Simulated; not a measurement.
**Energy of GaSb along a shift of atoms along one path**

System: GaSb (2 atoms in the cell).
Method: DFT PBEsol, scalar-relativistic, plane waves, PAW, no spin polarisation.

The 6 runs differ only in the geometry, by a shift of atoms along one path in a fixed cell. The shift s is measured from run 4: Ga1 moves along the Cartesian direction (0.00, 1.00, 0.00), and Sb2 with it in fixed proportion. The structure derives from an entry of the Crystallography Open Database.

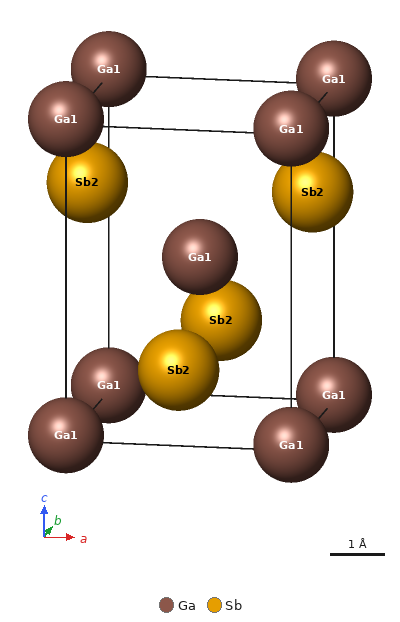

Figure 1. The structure of run 4 (spheres-only view of the cell 2 times as large as that of the calculation, set on its symmetry axes, seen slightly off an axis; atoms are numbered from 1 in the order of the input).

**Input of run 4**
```yaml
crystal:
  lattice:
    - [0.0, 3.0556140972, 3.0556140972]
    - [3.0556140972, 0.0, 3.0556140972]
    - [3.0556140972, 3.0556140972, 0.0]
  atoms:
    - { symbol: Ga, position: [0.0184087382, -0.0184087382, 0.0184087382] }
    - { symbol: Sb, position: [0.7394586691, 0.7605413309, 0.7394586691] }
basis:
  ecutwfc: 420
kpoints:
  mp_grid: { grid: [18, 18, 18] }
hamiltonian:
  xc: pbesol
scf:
  occupations: { method: gaussian, width: 0.15 }
output:
  forces: true
  stress: true
  eigenvalues: true
```

Command:
```bash
dft run input.yaml --threads 2 --pin off --max-ram 5120MiB --backend cpu --events-out ev --progress --plain --runs-dir out
```

Lattice vectors (Å) and fractional positions of run 4:
```
   0.000000    3.055614    3.055614
   3.055614    0.000000    3.055614
   3.055614    3.055614    0.000000
Ga  0.018409 -0.018409  0.018409
Sb  0.739459  0.760541  0.739459
```

Run 5 differs from it as follows:
```diff
-    - { symbol: Ga, position: [0.0184087382, -0.0184087382, 0.0184087382] }
-    - { symbol: Sb, position: [0.7394586691, 0.7605413309, 0.7394586691] }
+    - { symbol: Ga, position: [0.0306812304, -0.0306812304, 0.0306812304] }
+    - { symbol: Sb, position: [0.7324311151, 0.7675688849, 0.7324311151] }
```

**Results, with one run withheld**

| run | shift s of Ga1 (Å) | free energy per atom, from the lowest run given (meV) | pressure (GPa) | force along the path (eV/Å) |
| --- | --- | --- | --- | --- |
| 1 | −0.2625 | 100.34 | 1.15 | 2.794 |
| 2 | −0.0750 | 0.00 | 0.07 | −0.730 |
| 3 | −0.0375 | 20.42 | 0.29 | −1.445 |
| 4 | 0.0000 | 54.05 | 0.65 | −2.137 |
| 5 | 0.0750 | ? | ? | ? |
| 6 | 0.1500 | 306.08 | 3.36 | −4.423 |

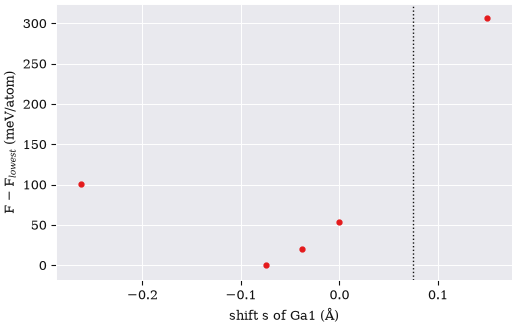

Figure 2. Free energy per atom of the runs given; the dotted line marks run 5.

Estimate the energy of run 5 from the others.

A cubic polynomial in the coordinate, fitted to the 5 runs given, misses them by at most 0.18 meV per atom. With x = s + 0.0450, it reads F = 15.436 + 654.59 x + 4531.5 x² − 1254.9 x³ (meV per atom). At run 5 it gives 157.07 meV per atom, and the run itself gives 158.51. The slope of the fit gives a force −dF/ds of −3.376 eV/Å along the path (summed over the atoms that move), and the printed forces give −3.402 eV/Å. The fit has its minimum at s = −0.1152 Å.

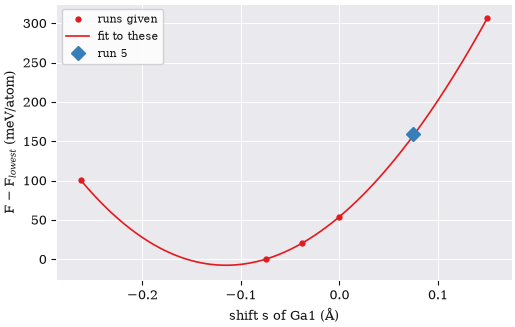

Figure 3. The fit and the withheld run.

**Output, shortened to warnings, some set-up lines, iterations and results (run 5)**
```
Basis set: ecut = 420 eV, 1139 PW (Γ), exchange–correlation on 60×60×60 points (8 copies of the dense FFT grid, shifted against one another)
Symmetry: 4 space group operations
k-points: 865 of 5832 (time reversal used)
Initial density: superposition of atomic densities (neutral atoms: chi_scale 0, normalization atom), corrected by the library's trained network
[...]
SCF iter   1: F=—  HF=-10151.207253 eV  |F-HF|=—  |Δ(HF+E_count)|=         —  Δρ=2.55e-3  dr2=4.03e-3  ethr=1.77e-3  ⟨swp⟩=5.3  Hψ=76192  notcnv=0
SCF iter   2: F=—  HF=-10151.204765 eV  |F-HF|=—  |Δ(HF+E_count)|=   2.49e-3  Δρ=1.65e-3  dr2=2.10e-3  ethr=1.44e-5  ⟨swp⟩=2.0  Hψ=27381  notcnv=0
SCF iter   3: F=—  HF=-10151.204502 eV  |F-HF|=—  |Δ(HF+E_count)|=   2.63e-4  Δρ=5.48e-4  dr2=2.37e-4  ethr=7.51e-6  ⟨swp⟩=2.0  Hψ=27684  notcnv=0
SCF iter   4: F=—  HF=-10151.204533 eV  |F-HF|=—  |Δ(HF+E_count)|=   3.13e-5  Δρ=2.59e-4  dr2=9.72e-5  ethr=8.47e-7  ⟨swp⟩=2.0  Hψ=25202  notcnv=0
SCF iter   5: F=—  HF=-10151.204569 eV  |F-HF|=—  |Δ(HF+E_count)|=   3.63e-5  Δρ=1.37e-4  dr2=8.35e-6  ethr=3.47e-7  ⟨swp⟩=3.0  Hψ=27640  notcnv=0
SCF iter   6: F=—  HF=-10151.204576 eV  |F-HF|=—  |Δ(HF+E_count)|=   6.43e-6  Δρ=4.80e-5  dr2=6.54e-7  ethr=2.98e-8  ⟨swp⟩=2.0  Hψ=27711  notcnv=0
SCF iter   7: F=—  HF=-10151.204576 eV  |F-HF|=—  |Δ(HF+E_count)|=   1.94e-7  Δρ=1.47e-5  dr2=1.22e-7  ethr=2.33e-9  ⟨swp⟩=2.0  Hψ=23366  notcnv=0
SCF iter   8: F=-10151.204576 eV  HF=-10151.204576 eV  |F-HF|=1.87e-8  |Δ(HF+E_count)|=   1.63e-8  Δρ=4.43e-6  dr2=2.06e-8  ethr=3.57e-10  ⟨swp⟩=5.8  Hψ=68221  notcnv=0
SCF 1 converged in 8 iterations: F = -10151.204576 eV  dr2 = 2.06e-8
SCF converged after 8 iterations
Free energy (F): -10151.204576 eV
Harris-Foulkes:  -10151.204576 eV  (|F-HF|=1.87e-8)
Internal energy: -10151.203056 eV  (E = F + TS)
E sigma→0 (E₀):  -10151.203816 eV
Entropy (-TS):   -0.001520 eV (-0.760 meV/atom)
Fermi energy:    7.929590 eV
--- Per-component energies (eV) ---
  E_band       = -265.416729
  E_kinetic    = 324.023769
  E_local      = -3927.315542  (includes V_loc(G=0)·N_el)
  E_nonlocal   = 789.990223
  E_hartree    = 1804.100422
  E_xc         = -206.064152
  E_vxc        = -154.794474  (∫ρ·V_xc dr)
  E_paw        = -6449.165416  (= ΣΔE_a)
  E_vpaw       = -905.522684  (= ΣTr[D̂ρ^β])
  E_aug_tail   = -0.000109  (compensation charges beyond the density's cutoff)
  E_ewald      = -2487.967085
  E_core_change = 1.194835  (= ΣΔE_core)
  E_smearing   = -0.001520  (= −TS)
  E_closure    = 0.000000  (closes the sum)
  Σ components = -10151.204576   (vs F -10151.204576, Δ=0.00e0)
--- Forces (eV/Å), atoms counted from 1 ---
  atom   1  Ga    -0.00000000    -2.16294576     0.00000000
  atom   2  Sb     0.00000000     2.16293826    -0.00000000
  max |Σ_I F_I| component: 7.50e-6 eV/Å
--- Stress (GPa, compression-positive) ---
        2.530469       0.000000      -6.157685
        0.000000       0.261370       0.000000
       -6.157685       0.000000       2.530469
  P = ⅓ Tr σ = 1.7741 GPa (17.741 kbar)
```

Time and hardware: 6 timed runs behind this (PBEsol single point; inputs of 2 atoms) took 18 to 19 s of wall time each (median 18 s), on 2 threads of Intel Xeon 6975P-C (Granite Rapids). The hosts were shared, and the program was a development build.
